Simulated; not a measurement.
# AlNi: one change and its effect

System: AlNi (Pm-3m, 6 atoms in the cell).
Method of the first run: DFT PBE, scalar-relativistic, plane waves, PAW, no spin polarisation.

The structure derives from an entry of the Crystallography Open Database. Text and figures count atoms from 1; the logs count them from 0 in places.

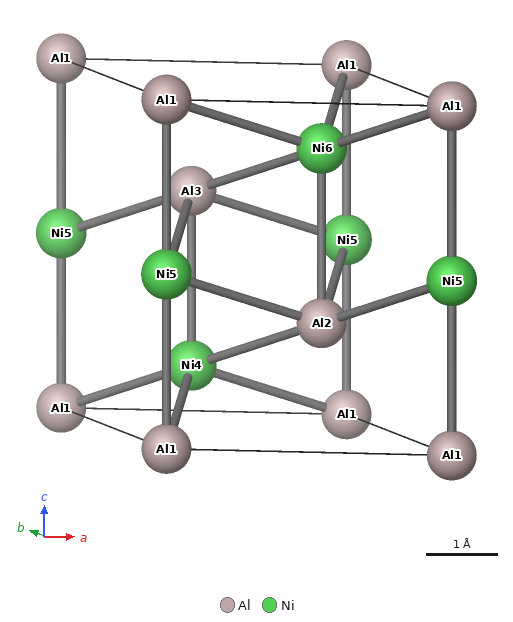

Figure 1. The input geometry (ball-and-stick view of the cell of the calculation, seen slightly off an axis; atoms are numbered from 1 in the order of the input).

## Input, the first run
```yaml
crystal:
  lattice:
    - [4.0914379709, 0.0, 0.0]
    - [-2.0457189855, 3.5432892208, 0.0]
    - [0.0, 0.0, 5.0109676715]
  atoms:
    - { symbol: Al, position: [0.0, 0.0, 0.0] }
    - { symbol: Al, position: [0.6666666667, 0.3333333333, 0.3333333333] }
    - { symbol: Al, position: [0.3333333333, 0.6666666667, 0.6666666667] }
    - { symbol: Ni, position: [0.3333333333, 0.6666666667, 0.1666666667] }
    - { symbol: Ni, position: [1.0, 1.0, 0.5] }
    - { symbol: Ni, position: [0.6666666667, 0.3333333333, 0.8333333333] }
basis:
  ecutwfc: 420
kpoints:
  mp_grid: { grid: [21, 21, 16] }
hamiltonian:
  xc: pbe
scf:
  occupations: { method: gaussian, width: 0.1 }
output:
  forces: true
  stress: true
  eigenvalues: true
```

Command:
```bash
dft run input.yaml --threads 4 --pin off --max-ram 12288MiB --backend cpu --events-out ev --progress --plain --runs-dir out
```

Hardware: 4 threads of Intel Xeon @ 2.90GHz (Ice Lake), 16 GiB of memory available, shared host.

## Output, shortened to warnings, some set-up lines, iterations and results (the first run)
```
Basis set: ecut = 420 eV, 1409 PW (Γ), exchange–correlation on 60×60×72 points (8 copies of the dense FFT grid, shifted against one another)
Symmetry: 36 space group operations
k-points: 691 of 7056
Initial density: superposition of atomic densities (neutral atoms: chi_scale 0, normalization atom), corrected by the library's trained network
[...]
SCF iter   1: F=—  HF=-19135.597573 eV  |F-HF|=—  |Δ(HF+E_count)|=         —  Δρ=1.14e-3  dr2=3.96e-4  ethr=1.77e-3  ⟨swp⟩=6.6  Hψ=108031  notcnv=0  defer=31
SCF iter   2: F=—  HF=-19135.597063 eV  |F-HF|=—  |Δ(HF+E_count)|=   5.10e-4  Δρ=9.12e-4  dr2=3.64e-4  ethr=6.29e-7  ⟨swp⟩=2.4  Hψ=52107  notcnv=0  defer=42
SCF iter   3: F=—  HF=-19135.597155 eV  |F-HF|=—  |Δ(HF+E_count)|=   9.18e-5  Δρ=7.84e-4  dr2=2.30e-4  ethr=5.77e-7  ⟨swp⟩=2.0  Hψ=36467  notcnv=0  defer=43
SCF iter   4: F=—  HF=-19135.597123 eV  |F-HF|=—  |Δ(HF+E_count)|=   3.19e-5  Δρ=1.61e-4  dr2=8.49e-6  ethr=3.65e-7  ⟨swp⟩=2.1  Hψ=32449  notcnv=0  defer=42
SCF iter   5: F=—  HF=-19135.597314 eV  |F-HF|=—  |Δ(HF+E_count)|=   1.91e-4  Δρ=6.71e-5  dr2=1.63e-6  ethr=1.35e-8  ⟨swp⟩=2.4  Hψ=37125  notcnv=0  defer=42
SCF iter   6: F=-19135.597314 eV  HF=-19135.597314 eV  |F-HF|=3.01e-8  |Δ(HF+E_count)|=   2.89e-7  Δρ=8.45e-6  dr2=3.76e-8  ethr=1.59e-10  ⟨swp⟩=7.1  Hψ=122712  notcnv=0
SCF 1 converged in 6 iterations: F = -19135.597314 eV  dr2 = 3.76e-8
SCF converged after 6 iterations
Free energy (F): -19135.597314 eV
Harris-Foulkes:  -19135.597314 eV  (|F-HF|=3.01e-8)
Internal energy: -19135.584691 eV  (E = F + TS)
E sigma→0 (E₀):  -19135.591002 eV
Entropy (-TS):   -0.012623 eV (-2.104 meV/atom)
Fermi energy:    13.770002 eV
--- Per-component energies (eV) ---
  E_band       = -1019.833080
  E_kinetic    = 931.739949
  E_local      = -13392.928465  (includes V_loc(G=0)·N_el)
  E_nonlocal   = 1943.302675
  E_hartree    = 5762.283875
  E_xc         = -378.216884
  E_vxc        = -421.070540  (∫ρ·V_xc dr)
  E_paw        = -6301.221920  (= ΣΔE_a)
  E_vpaw       = -1605.424894  (= ΣTr[D̂ρ^β])
  E_aug_tail   = 0.001459  (compensation charges beyond the density's cutoff)
  E_ewald      = -7700.545381
  E_smearing   = -0.012623  (= −TS)
  E_closure    = -0.000000  (closes the sum)
  Σ components = -19135.597314   (vs F -19135.597314, Δ=0.00e0)
--- Forces (eV/Å), atoms counted from 1 ---
  atom   1  Al     0.00000000     0.00000000     0.00000000
  atom   2  Al     0.00000000     0.00000000    -0.00000000
  atom   3  Al     0.00000000     0.00000000     0.00000000
  atom   4  Ni     0.00000000     0.00000000     0.00000000
  atom   5  Ni     0.00000000     0.00000000     0.00000000
  atom   6  Ni     0.00000000     0.00000000     0.00000000
  max |Σ_I F_I| component: 6.97e-27 eV/Å
--- Stress (GPa, compression-positive) ---
       -0.015134      -0.000000       0.000000
        0.000000      -0.015134       0.000000
        0.000000      -0.000000       0.017135
  P = ⅓ Tr σ = -0.0044 GPa (-0.044 kbar)
```

The input of the second run differs as follows (lines with − go, lines with + come):
```diff
-  mp_grid: { grid: [21, 21, 16] }
+  mp_grid: { grid: [12, 12, 8] }
```

What does this change do to the results?

The free energy of the second run is 0.18 meV per atom lower, which measures how much it depends on this numerical setting. The SCF takes 7 iterations against 6. The irreducible k-points go from 691 to 131. On the same kind of shared host the second run took about 0.26 times as long.

## Output, shortened to warnings, some set-up lines, iterations and results (the second run)
```
Basis set: ecut = 420 eV, 1409 PW (Γ), exchange–correlation on 60×60×72 points (8 copies of the dense FFT grid, shifted against one another)
Symmetry: 36 space group operations
k-points: 131 of 1152
Initial density: superposition of atomic densities (neutral atoms: chi_scale 0, normalization atom), corrected by the library's trained network
[...]
SCF iter   1: F=—  HF=-19135.598658 eV  |F-HF|=—  |Δ(HF+E_count)|=         —  Δρ=1.05e-3  dr2=3.39e-4  ethr=1.77e-3  ⟨swp⟩=6.5  Hψ=20326  notcnv=0  defer=8
SCF iter   2: F=—  HF=-19135.598138 eV  |F-HF|=—  |Δ(HF+E_count)|=   5.20e-4  Δρ=8.65e-4  dr2=3.39e-4  ethr=5.39e-7  ⟨swp⟩=2.5  Hψ=10023  notcnv=0  defer=12
SCF iter   3: F=—  HF=-19135.598208 eV  |F-HF|=—  |Δ(HF+E_count)|=   7.02e-5  Δρ=3.51e-4  dr2=3.61e-5  ethr=5.38e-7  ⟨swp⟩=2.1  Hψ=6582  notcnv=0  defer=12
SCF iter   4: F=—  HF=-19135.598392 eV  |F-HF|=—  |Δ(HF+E_count)|=   1.84e-4  Δρ=8.02e-5  dr2=2.97e-6  ethr=5.73e-8  ⟨swp⟩=2.7  Hψ=8703  notcnv=0  defer=12
SCF iter   5: F=—  HF=-19135.598392 eV  |F-HF|=—  |Δ(HF+E_count)|=   2.20e-7  Δρ=6.61e-5  dr2=1.64e-6  ethr=4.71e-9  ⟨swp⟩=2.3  Hψ=6875  notcnv=0  defer=12
SCF iter   6: F=—  HF=-19135.598392 eV  |F-HF|=—  |Δ(HF+E_count)|=   1.90e-7  Δρ=2.91e-5  dr2=3.91e-7  ethr=2.60e-9  ⟨swp⟩=1.0  Hψ=4766  notcnv=0  defer=12
SCF iter   7: F=-19135.598392 eV  HF=-19135.598392 eV  |F-HF|=3.88e-9  |Δ(HF+E_count)|=   5.59e-8  Δρ=3.84e-6  dr2=5.91e-9  ethr=1.59e-10  ⟨swp⟩=6.5  Hψ=22669  notcnv=0
SCF 1 converged in 7 iterations: F = -19135.598392 eV  dr2 = 5.91e-9
SCF converged after 7 iterations
Free energy (F): -19135.598392 eV
Harris-Foulkes:  -19135.598392 eV  (|F-HF|=3.88e-9)
Internal energy: -19135.586751 eV  (E = F + TS)
E sigma→0 (E₀):  -19135.592571 eV
Entropy (-TS):   -0.011640 eV (-1.940 meV/atom)
Fermi energy:    13.780763 eV
--- Per-component energies (eV) ---
  E_band       = -1019.797810
  E_kinetic    = 931.751923
  E_local      = -13392.952865  (includes V_loc(G=0)·N_el)
  E_nonlocal   = 1943.310963
  E_hartree    = 5762.300686
  E_xc         = -378.217351
  E_vxc        = -421.071194  (∫ρ·V_xc dr)
  E_paw        = -6301.236184  (= ΣΔE_a)
  E_vpaw       = -1605.450397  (= ΣTr[D̂ρ^β])
  E_aug_tail   = 0.001459  (compensation charges beyond the density's cutoff)
  E_ewald      = -7700.545381
  E_smearing   = -0.011640  (= −TS)
  E_closure    = -0.000000  (closes the sum)
  Σ components = -19135.598392   (vs F -19135.598392, Δ=0.00e0)
--- Forces (eV/Å), atoms counted from 1 ---
  atom   1  Al     0.00000000     0.00000000     0.00000000
  atom   2  Al    -0.00000000     0.00000000     0.00000000
  atom   3  Al     0.00000000     0.00000000     0.00000000
  atom   4  Ni     0.00000000    -0.00000000     0.00000000
  atom   5  Ni     0.00000000     0.00000000     0.00000000
  atom   6  Ni    -0.00000000    -0.00000000    -0.00000000
  max |Σ_I F_I| component: 7.02e-27 eV/Å
--- Stress (GPa, compression-positive) ---
       -0.042727       0.000000       0.000000
        0.000000      -0.042727      -0.000000
        0.000000       0.000000       0.082775
  P = ⅓ Tr σ = -0.0009 GPa (-0.009 kbar)
```

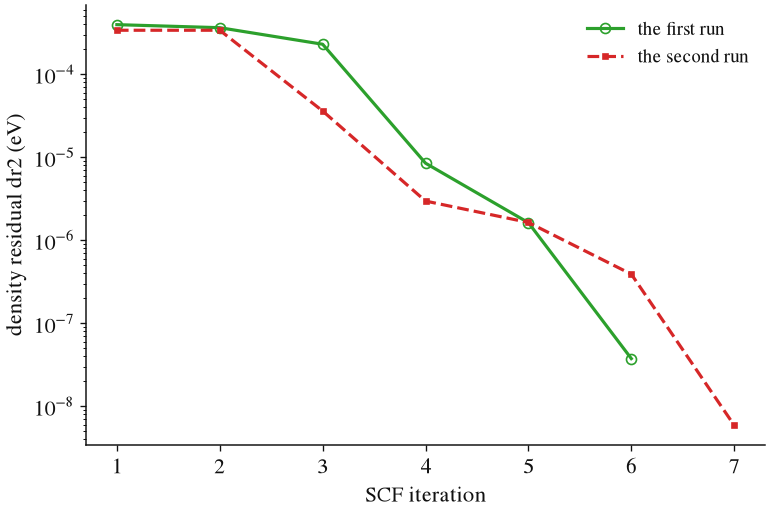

Figure 2. Convergence of the two runs: density residual dr2 against the SCF iteration. The first run takes 6 iterations in all, and the second run takes 7.

## The two runs side by side

```tsv
quantity	the first run	the second run
outcome	converged	converged
free energy per atom (eV)	−3189.2662	−3189.2664
energy per atom, smearing taken to zero (eV)	−3189.2652	−3189.2654
gap on the mesh (eV)	0.00	0.00
pressure (GPa)	0.00	0.00
largest force (eV/Å)	0.000	0.000
SCF iterations	6	7
irreducible k-points	691	131
plane waves at Γ	1409	1409
wall time (shared host)	22 s	5.7 s
```

For both runs: The run has no spin polarisation, so a magnetic state may lie lower.
